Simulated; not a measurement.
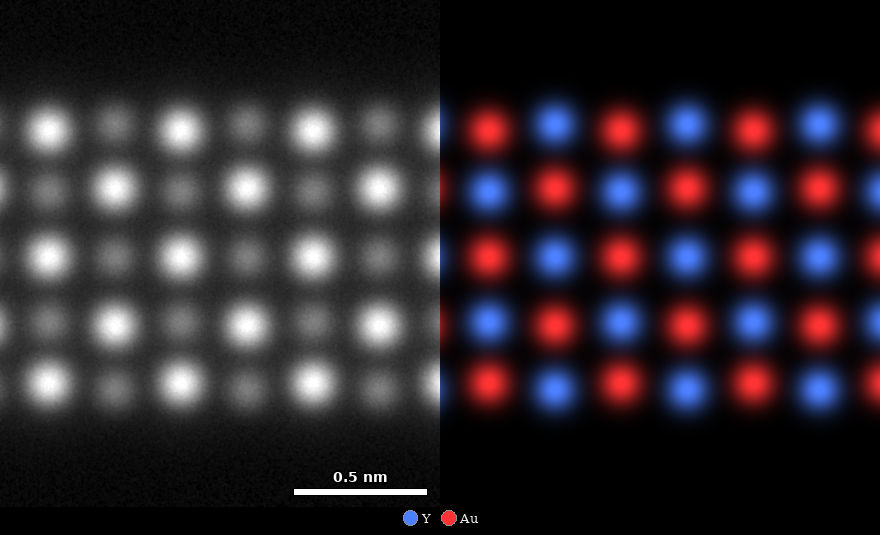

Cross-section of a (110) slab of YAu (Pm-3m), seen along a direction in its plane, the normal pointing up. Simulated incoherent Z contrast: every atom adds Z^1.7 spread by a probe of 1.20 Å full width; channelling and multiple scattering are left out. The probe carries 25 % of its weight in a tail 2.5 times as wide. The display is stretched by a gamma of 0.65; percentages refer to the linear signal. Shot noise was added. Model: the geometry relaxed in a fixed cell with DFT PBEsol, scalar-relativistic, plane waves, PAW. The right panel is a simulated map of the elements in the same area (atoms counted along the beam, one colour per element).

Question: How many atomic planes does the slab have, and what do they hold from top to bottom?

Answer: 5 planes (atoms within 0.35 Å in height count as one plane):

```csv
plane,content,depth below the top plane (Å)
1,AuY,0.0
2,AuY,2.4
3,AuY,4.9
4,AuY,7.5
5,AuY,9.8
```

Question: How thick is it, and how does it end on either side?

Answer: The outermost planes are 9.8 Å apart. The upper face ends in AuY and the lower in AuY, so the sequence of planes is the same from both sides.

Time and hardware: the PBEsol relaxation behind this (10 atoms in its input) took 9.1 min of wall time on one thread (processor not recorded). Command: `dft run input.yaml --threads 1 --pin off --max-ram 3072MiB --backend cpu --events-out ev --progress --plain --runs-dir out`. The program was a development build.
